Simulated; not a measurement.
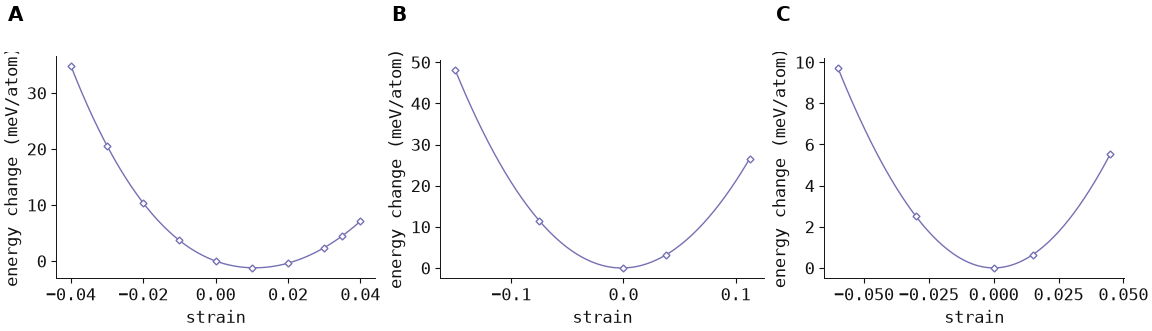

Each panel shows the energy change against strain for one of these solids: Al, P6_3/mmc (No. 194), 16.0 Å³/atom, strain pattern [0, 0, 0, 0, 0, 1]; Al₂Cu, P4/mmm (No. 123), 15.9 Å³/atom, strain pattern [0, 0, 0, 0, 0, 1]; Mo, P6/mmm (No. 191), 16.6 Å³/atom, strain pattern [1, 0, 0, 0, 0, 0].

Computed with an electronic-structure code: homogeneous strain of a crystal along one Voigt pattern with engineering shear, fractional coordinates fixed, by plane-wave density functional theory with PAW datasets, free energies less that of the undisturbed cell, pressure positive in compression; scalar-relativistic. Level: r2SCAN, no spin polarisation.

> Which panel belongs to which solid?

A is Mo (energy change from −1.20 meV/atom to 34.81 meV/atom); B is Al (energy change from 0.00 meV/atom to 48.12 meV/atom); C is Al₂Cu (energy change from 0.00 meV/atom to 9.70 meV/atom).

For Mo, limits of the calculation: reference crystal is not relaxed.

Run times: 20 of the runs behind this (r2SCAN single point) took 11 to 93 s of wall time each (median 45 s), on 1 to 2 threads of various AMD EPYC and Intel Xeon processors. The hosts were shared with other jobs. The program was a development build.
